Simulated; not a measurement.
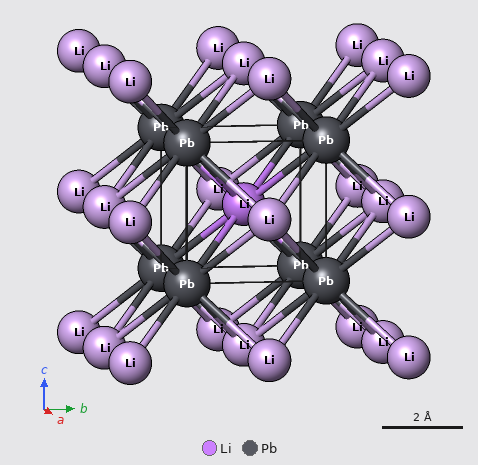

The crystal in a ball-and-stick representation, seen slightly off an axis. The frame is the conventional unit cell; atoms at its boundary are shown with their periodic copies. Outside the box, the atoms bonded to those within are drawn, in fainter colours.

LiPb, caesium chloride (CsCl, B2) type, space group Pm-3m (No. 221), a = 3.576 Å, b = 3.576 Å, c = 3.576 Å, α = 90.00°, β = 90.00°, γ = 90.00°. The initial geometry was a structure as deposited in the Crystallography Open Database. Earlier steps of the study may have refined or changed the cell and positions. It went into a calculation with the program.

This one geometry was computed with an electronic-structure code (DFT, plane waves, PAW) at four levels of theory: r2SCAN, LDA, PBE and PBE with spin-orbit coupling.

Question: Which level gives the highest pressure at this volume, and what does that say about its equilibrium volume?

Answer: Highest: PBE (0.0 GPa) and PBE with spin-orbit coupling (0.0 GPa), which points to the largest equilibrium volume. Lowest, with the smallest volume: LDA (-3.1 GPa). Levels within 0.5 GPa of each other can't be told apart.

Question: How does the band gap change with the level of theory?

Answer: All levels give a metal.

Question: Collect the results in a table.

Answer:
| level | cutoff (eV) | k-mesh of the run's cell | gap (eV) | pressure (GPa) |
| --- | --- | --- | --- | --- |
| r2SCAN | 500 | 12×12×12 | metal | -0.9 |
| LDA | 420 | 12×12×12 | metal | -3.1 |
| PBE | 420 | 12×12×12 | metal | 0.0 |
| PBE with spin-orbit coupling | 420 | 12×12×12 | metal | 0.0 |

Gaps are taken on the k-mesh, the band path or extra points of each run.

Wall-clock times with 2 atoms in the input: LDA single point, 23 s; PBE single point, 26 s; PBE single point with spin-orbit coupling, 26 s; r2SCAN single point, 32 s. They ran on one thread of Intel Xeon Platinum 8259CL (Skylake/Cascade Lake), where recorded. Launch command: `dft run input.yaml --threads 1 --pin off --max-ram 2560MiB --backend cpu --events-out ev --progress --plain --runs-dir out`. This isn't a like-for-like benchmark. Some hosts were shared, so the times are rough. The program was a development build.
